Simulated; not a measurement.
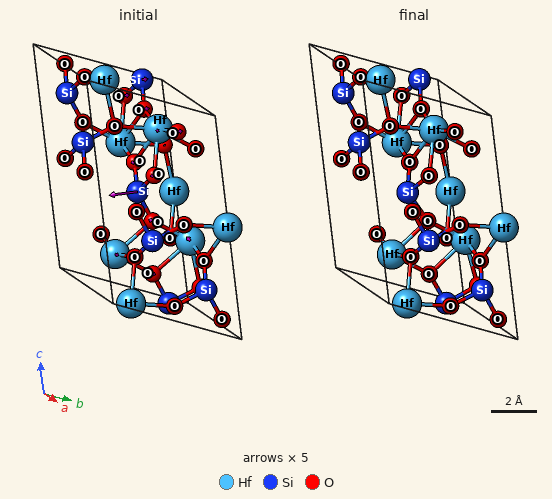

The structure of a defect cell of composition Hf₆Si₆O₂₃ before (left) and after (right) a relaxation, at one scale. The purple arrows give the displacements, 5 times their true length.

The picture is a ball-and-stick view of the cell of the calculation (origin shifted), seen slightly off an axis.

Atoms near the defect were shaken at random by about 0.03 Å in each direction, so part of the fall in energy undoes that.

Theory: DFT PBEsol, scalar-relativistic, plane waves, PAW. Settings: plane-wave cutoff 420 eV; k-point mesh 2 × 2 × 2; occupations gaussian; smearing width 0.02 eV; collinear spin; atoms relaxed in a fixed cell; force threshold 0.03 eV/Å; at most 40 steps.

Summarise the run.

Answer. A Si atom moves most: 0.28 Å roughly along [−1 −3 −1]. Largest moves by element: Si 0.28 Å, O 0.10 Å, Hf 0.06 Å. The cell stays as it was. Near-neighbour distances that change, for instance: O–Si 1.602 → 1.697 Å, O–Si 1.619 → 1.690 Å, Hf–O 2.254 → 2.300 Å, Hf–O 2.254 → 2.211 Å. Bond angles that change, for instance: O–Si–O 118.6° → 108.3°, O–Si–O 117.5° → 108.3°, Hf–O–Si 148.2° → 154.9°. The energy falls by 0.517 eV per cell of the calculation in 6 geometry steps. The largest force component goes from 3.2 to 0.0081 eV/Å. The program noted that the starting moments weren't kept.

Limits of the set-up: the periodic images lie only 6.6 Å apart, so the values are limited by the cell's size.

The PBEsol relaxation behind this (35 atoms in its input) took 3.7 min of wall time on 8 threads of Arm Neoverse N1, with a peak memory of 3 GiB. The command was `dft run input.yaml --threads 8 --pin off --max-ram 16384MiB --backend cpu --events-out ev --progress --plain --runs-dir out`. The host was shared with other jobs. The program was a development build.
